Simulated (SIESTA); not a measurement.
**TiAl: 7 runs along one coordinate**

System: TiAl (2 atoms in the cell).
Method: Kohn-Sham DFT of a periodic cell, PBE, unnamed-code NC NC, numerical atomic orbitals, no spin polarisation (SIESTA 5.4.2).

The 7 runs differ only in the geometry, by an even scaling of the cell at fixed fractional positions. The structure derives from a Materials Project entry.

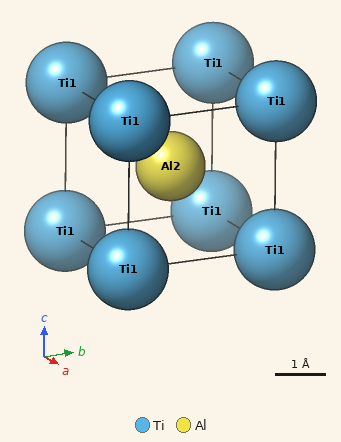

Figure 1. The structure of run 4 (spheres-only view of the cell of the calculation, seen slightly off an axis; atoms are numbered from 1 in the order of the input).

### Input of run 4
```
SystemName                      TiAl
SystemLabel                     TiAl
NumberOfSpecies                 2
NumberOfAtoms                   2
%block ChemicalSpeciesLabel
  1  22 Ti
  2  13 Al
%endblock ChemicalSpeciesLabel

LatticeConstant                 1.0 Ang
%block LatticeVectors
     3.2055020000     0.0350370000     0.0422420000
     0.0350370000     3.2012470000     0.0422640000
     0.0422420000     0.0422640000     3.1324740000
%endblock LatticeVectors
AtomicCoordinatesFormat         Ang
%block AtomicCoordinatesAndAtomicSpecies
     0.0000000000     0.0000000000     0.0000000000  1
     1.6413905000     1.6392740000     1.6084900000  2
%endblock AtomicCoordinatesAndAtomicSpecies

%block kgrid.MonkhorstPack
    8   0   0  0.0
    0   8   0  0.0
    0   0   8  0.0
%endblock kgrid.MonkhorstPack
XC.Functional                   GGA
XC.Authors                      PBE
PAO.BasisSize                   DZP
PAO.EnergyShift                 0.002 Ry
Mesh.Cutoff                     800 Ry
OccupationFunction              FD
ElectronicTemperature           0.05 eV
MaxSCFIterations                120
SCF.MustConverge                false
SCF.Mixer.Method                Pulay
SCF.Mixer.Weight                0.25
SCF.Mixer.History               8
SCF.DM.Tolerance                5.0e-05
SCF.H.Tolerance                 1.0e-03 eV
WriteForces                     true
Charge.Mulliken                 end
%block PAO.Basis
  Al 2
  n=3 0 2
    7.312 0.000
  n=3 1 2 P 1
    9.500 0.000
%endblock PAO.Basis
```

Command:
```bash
siesta < TiAl.fdf > TiAl.out 2>&1
```

Lattice vectors (Å) and fractional positions of run 4:
```
   3.205502    0.035037    0.042242
   0.035037    3.201247    0.042264
   0.042242    0.042264    3.132474
Ti  0.000000  0.000000  0.000000
Al  0.500000  0.500000  0.500000
```

Run 3 differs from it as follows:
```diff
-     3.2055020000     0.0350370000     0.0422420000
-     0.0350370000     3.2012470000     0.0422640000
-     0.0422420000     0.0422640000     3.1324740000
+     3.1839879155     0.0348018453     0.0419584881
+     0.0348018453     3.1797614734     0.0419803404
+     0.0419584881     0.0419803404     3.1114500511
-     1.6413905000     1.6392740000     1.6084900000  2
+     1.6303741244     1.6282718296     1.5976944398  2
```

### Results, with one run withheld

```tsv
run	volume per atom (Å³)	free energy per atom, from the lowest run given (meV)	pressure (GPa)
1	15.101	32.05	9.47
2	15.422	15.83	6.71
3	15.743	?	?
4	16.065	0.44	1.39
5	16.386	0.00	−0.74
6	16.707	3.80	−3.01
7	17.028	11.77	−4.71
```

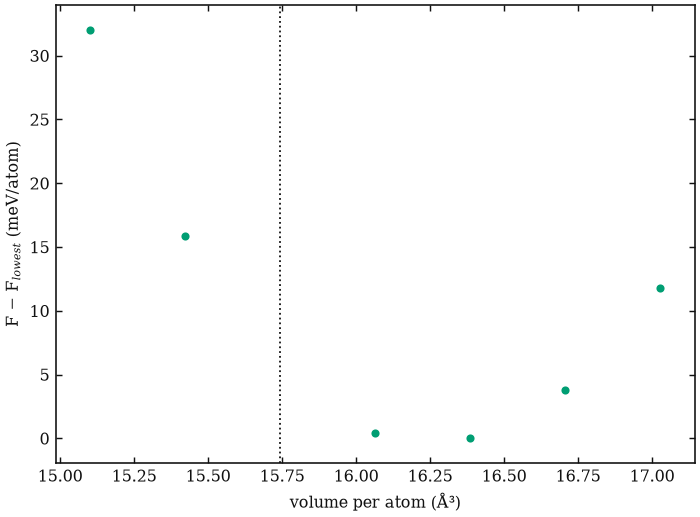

Figure 2. Free energy per atom of the runs given; the dotted line marks run 3.

Estimate the energy of run 3 from the others.

A cubic polynomial in V^(−2/3) (the Birch–Murnaghan form), fitted to the 6 runs given, misses them by at most 0.10 meV per atom. With x = V^(−2/3) − 0.15688 Å⁻², it reads F = 0.14981 + 1086.5 x + 5.3106e+05 x² − 2.3479e+05 x³ (meV per atom). At run 3 it gives 5.52 meV per atom, and the run itself gives 5.88. The slope of the fit gives a pressure −dF/dV of 3.83 GPa there, and the run prints 3.90 GPa. The two needn't agree exactly: the fit is approximate, and the printed stress carries an error of its own. The fit has its minimum at 16.252 Å³ per atom, where V d²F/dV² gives 113 GPa. Cell shape and fractional positions are held, so this is the stiffness under even scaling; the relaxed bulk modulus wasn't computed.

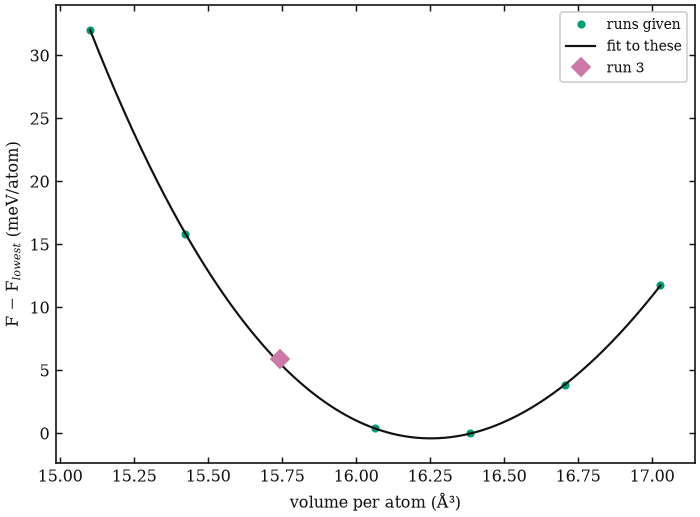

Figure 3. The fit and the withheld run.

### Some lines of the output (run 3)
```
[...]
outcell: Cell volume (Ang**3)        :     31.4865
stepf: Fermi-Dirac step function
siesta: Etot    =     -1785.380539
siesta: FreeEng =     -1785.400793
        iscf     Eharris(eV)        E_KS(eV)     FreeEng(eV)     dDmax    Ef(eV) dHmax(eV)
siesta: E_KS(eV) =            -1786.0103
siesta: E_KS - E_eggbox =     -1786.0103
siesta: Etot    =     -1786.010334
siesta: FreeEng =     -1786.032640
siesta:         Fermi =      -7.042828
siesta: Cell volume =         31.486467 Ang**3
    Orbital volume contribution        =           3.652625 eV
```

Notes: With a small basis of atomic orbitals these values can differ much from converged plane-wave results.

Cost: 7 timed runs behind this (PBE single point; inputs of 2 atoms) took 1.9 to 2.3 min of wall time each (median 2 min), on one thread of Arm Neoverse V2. Launch command of the longest: `siesta TiAl.fdf > TiAl.out 2>&1`. The hosts were shared with other jobs.
